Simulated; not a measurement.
The input:

```
crystal:
  lattice:
    - [8.3809955804, 0.0, 0.0]
    - [-4.1904977902, 7.2581550817, 0.0]
    - [0.0, 0.0, 20.2769088976]
  atoms:
    - { symbol: S, position: [0.5, 0.0, 0.3945374534] }
    - { symbol: S, position: [0.5, 0.5, 0.3945374534] }
    - { symbol: S, position: [0.0, 0.0, 0.3945374534] }
    - { symbol: S, position: [0.0, 0.5, 0.3945374534] }
    - { symbol: Cd, position: [0.1666666667, 0.8333333333, 0.4367224721] }
    - { symbol: Cd, position: [0.1666666667, 0.3333333333, 0.4367224721] }
    - { symbol: Cd, position: [0.6666666667, 0.8333333333, 0.4367224721] }
    - { symbol: Cd, position: [0.6666666667, 0.3333333333, 0.4367224721] }
    - { symbol: S, position: [0.6666666667, 0.8333333333, 0.5632775279] }
    - { symbol: S, position: [0.6666666667, 0.3333333333, 0.5632775279] }
    - { symbol: S, position: [0.1666666667, 0.8333333333, 0.5632775279] }
    - { symbol: S, position: [0.1666666667, 0.3333333333, 0.5632775279] }
    - { symbol: Cd, position: [0.3333333333, 0.6666666667, 0.6054625466] }
    - { symbol: Cd, position: [0.3333333333, 0.1666666667, 0.6054625466] }
    - { symbol: Cd, position: [0.8333333333, 0.6666666667, 0.6054625466] }
    - { symbol: Cd, position: [0.8333333333, 0.1666666667, 0.6054625466] }
basis:
  ecutwfc: 420
kpoints:
  mp_grid: { grid: [2, 2, 1] }
hamiltonian:
  xc: pbe
scf:
  occupations: { method: gaussian, width: 0.05 }
output:
  forces: true
  eigenvalues: true
relax:
  adjacent_minimum: "off"
  f_tol: 0.03
  max_steps: 70
  constraints: [{ sites: [0, 1, 2, 3, 4, 5, 6, 7] }]
efield:
  axis: 3
  dipole_correction: true
  ramp_width: 0.04
```

Run as:
```bash
dft run input.yaml --threads 4 --pin off --max-ram 12288MiB --backend cpu --events-out ev --progress --plain --runs-dir out
```

What does the potential across the slab give for the band edges against vacuum?

From the vacuum level at the right face the ionisation potential is 5.05 eV and the electron affinity 4.26 eV; at the left face they are 6.61 and 5.82 eV. The slab's gap, their difference before rounding, is 0.79 eV. The vacuum level is 1.56 eV higher at the left than at the right, so the slab carries a dipole along its normal; the ramp in the vacuum, at or near the edge of the plot, is the dipole correction that keeps each side flat. Atoms held fixed in the relaxation can make the faces differ, or add to their difference. The outermost atoms are 3.7 Å apart, which leaves 16.5 Å of vacuum in a cell 20.3 Å high.

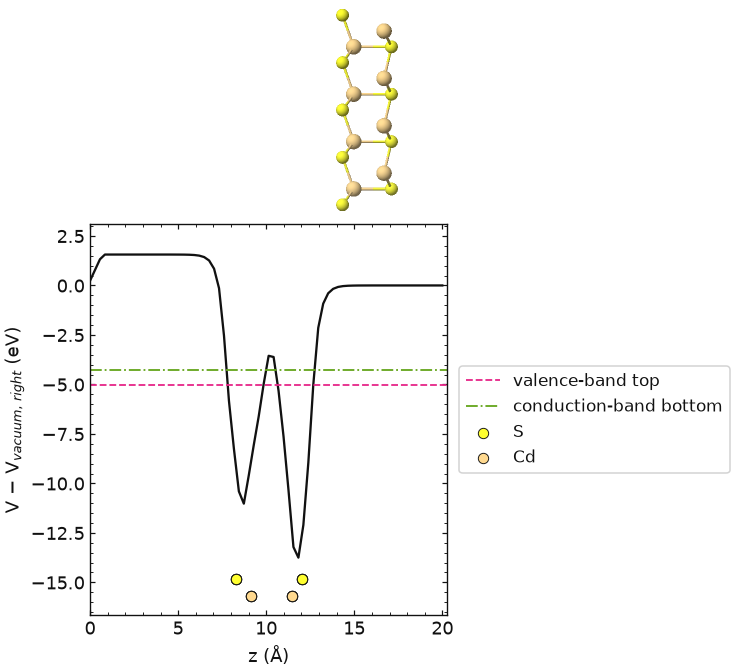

Plane-averaged electrostatic potential energy of an electron across the slab; circles at the bottom mark the heights of the atoms (positions after relaxation). The structure is drawn too.

The PBE relaxation behind this (16 atoms in its input) took 44 s of wall time on 4 threads of Arm Neoverse V2, with a peak memory of 1.7 GiB. The host was shared, and the program was a development build.
